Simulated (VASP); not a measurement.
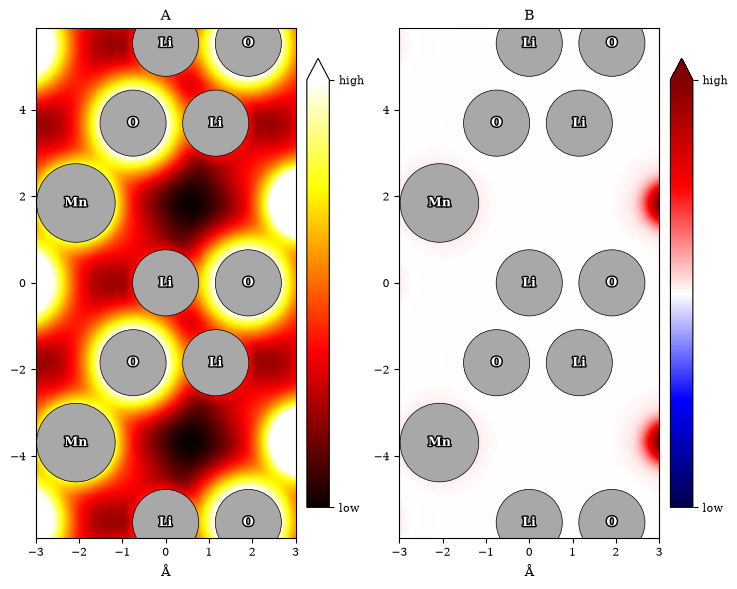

Li₂MnO₂: 2 fields on the (110) plane of the conventional cell, with unlabelled colour scales. Grey discs cover the atomic cores.

Space group P-3m1; not relaxed (largest force 1.0 eV/Å); spin-polarised.

Method: Kohn-Sham DFT of a periodic cell, PBE, VASP PAW PBE potentials, recommended (VASP).

Which field does each panel show? The fields are: spin density and valence pseudo-density.

Answer. Panel A: valence pseudo-density. Panel B: spin density (confined to the magnetic sites and close to zero elsewhere). From the grid: Li–O (1.91 Å): ρ at the midpoint is about 0.44 e/Å³. Mn–O (2.27 Å): ρ at the midpoint is about 0.34 e/Å³.

The PBE single point behind this (5 atoms in its input) took 96 s (wall time) on one MPI rank of Intel Xeon Platinum 8488C (Sapphire Rapids). The host was shared with other jobs, which can slow a run.
